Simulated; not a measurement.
# A point defect in CdTe: what the electrons do

Supercell: a = 11.05 Å, b = 11.05 Å, c = 15.84 Å, α = 109.27°, β = 109.27°, γ = 93.10°.

Theory: DFT PBE, scalar-relativistic, plane waves, PAW.

Core electrons are frozen (PAW), so the maps are meaningful between the atoms, not at the nuclei.

Part 1: The defect

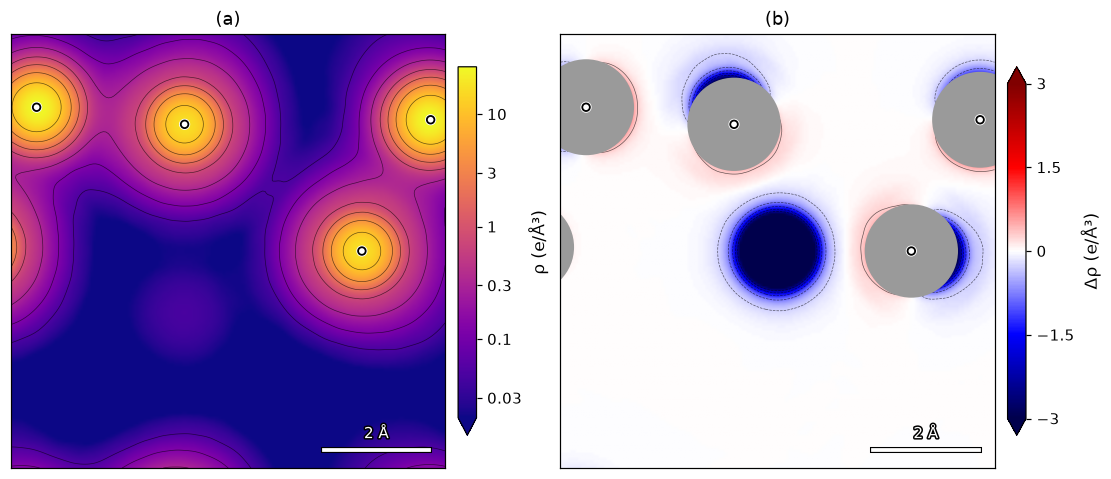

A point defect in CdTe, in a 48-site supercell (relaxed): (a) valence pseudo-density and (b) its difference from the perfect crystal, on a plane through the defect site (centre) and two of its neighbours; periodic copies of the defect may show near the edges. Circles mark nuclei; grey discs cover the cores in (b).

Host space group P6_3mc; k mesh 1×1×1 (Γ alone, too coarse to place levels well against the band edges), Gaussian smearing of 0.05 eV; spin-polarised. The host cell comes from a database of computed structures, not from a measurement. The defect started at one place with small seeded moments; other sites and spin states weren't tried.

**Which defect is it: a cadmium vacancy, interstitial H or interstitial Li?**

A cadmium vacancy: the site holds no atom, and the density that its bonds or shells gave is missing. Counted by group (filled d shells left out), the cell holds 2 valence electrons fewer than the perfect one.

Part 2: States near the Fermi level

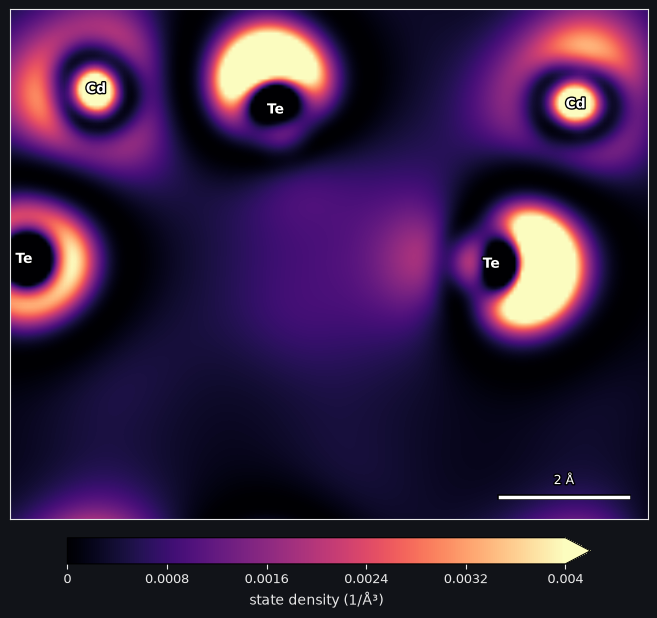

A cadmium vacancy in CdTe (48-site supercell, relaxed). Density of the Kohn–Sham states between +0.72 and +0.78 eV from the Fermi level, scaled to one electron: a map on a plane through the defect site (centre) and two of its neighbours; periodic copies of the defect may show near the edges.

**Is this a localised defect state, and where does it sit?**

The summed density of these states is spread over much of the cell: about 10 % lies on the four atoms within 2.6 Å of the site, out of 47.
Shares are sums over atomic cells sized by the Bader volumes.
Projected on a minimal set of atomic orbitals, a measure other than the cells, its character is Cd 5s (65 %), Te 5s (25 %) and Te 5p (10 %).
The window holds 2 spin-orbitals, empty.
The perfect supercell's gap on this k mesh is 0.7 eV (semilocal functionals narrow gaps, and a coarse mesh can miss the band edges).

Part 3: Changing the charge

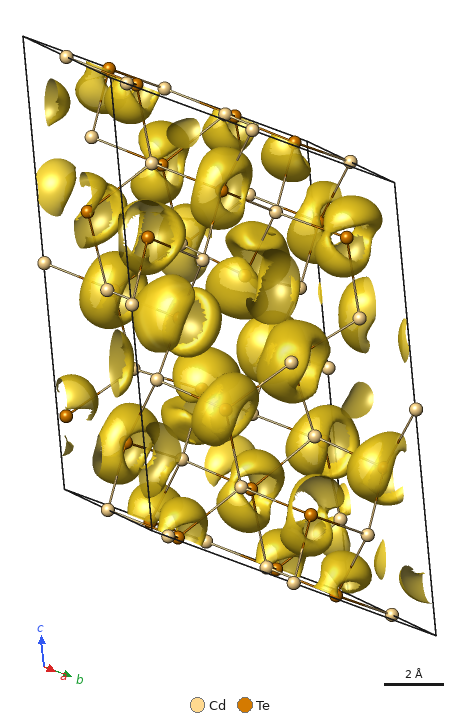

A cadmium vacancy in CdTe (48-site supercell, charge −1 at the neutral defect's positions). Change of density from the neutral defect, for each electron added, positive where density is gained: yellow surfaces at +0.0015, none at −0.0015 1/Å³, in the supercell (defect at the centre) seen slightly off an axis (the regions close to the nuclei are left out). Cores are masked to 0.9 Å (Cd) and 0.9 Å (Te).

Host space group P6_3mc; k mesh 1×1×1 (Γ alone, too coarse to place levels well against the band edges), Gaussian smearing of 0.05 eV; spin-polarised; the charge is compensated by a uniform background, with no correction for the cell's size. The host cell comes from a database of computed structures, not from a measurement. The defect started at one place with small seeded moments; other sites and spin states weren't tried.

**Where does the charge come from or go?**

The map is the change of the whole density, so it holds the host's screening as well as the carrier: under 10 % of it stands above the even share that like atoms far from the site hold, and about 15 % lies on the four atoms within 2.6 Å of the site, out of 47. Shares are sums over atomic cells sized by the Bader volumes. The moment goes from 0.3 to 0.0 μB; a value that isn't whole means levels partly filled under the smearing. The charged cell has no gap at its Fermi level and the moment changes by less than the charge: the charge is exchanged largely with partly filled bands or levels, so in this small cell it isn't a clean charge state of the defect, whatever the isolated defect does. The neutral cell has no gap at its Fermi level: its highest electrons sit in a partly filled band, so moments needn't be whole; PBE's narrow gaps, its spreading of carriers and the small cell can add to this.

Time and hardware: 5 timed runs behind this (inputs of 47 to 48 atoms) took 23 s to 4.5 min of wall time each (median 2.5 min), on 8 threads of Arm Neoverse N1. Launch command: `dft run input.yaml --threads 8 --pin off --max-ram 16384MiB --backend cpu --events-out ev --progress --plain --runs-dir out`. The machines were shared, and the program was a development build.
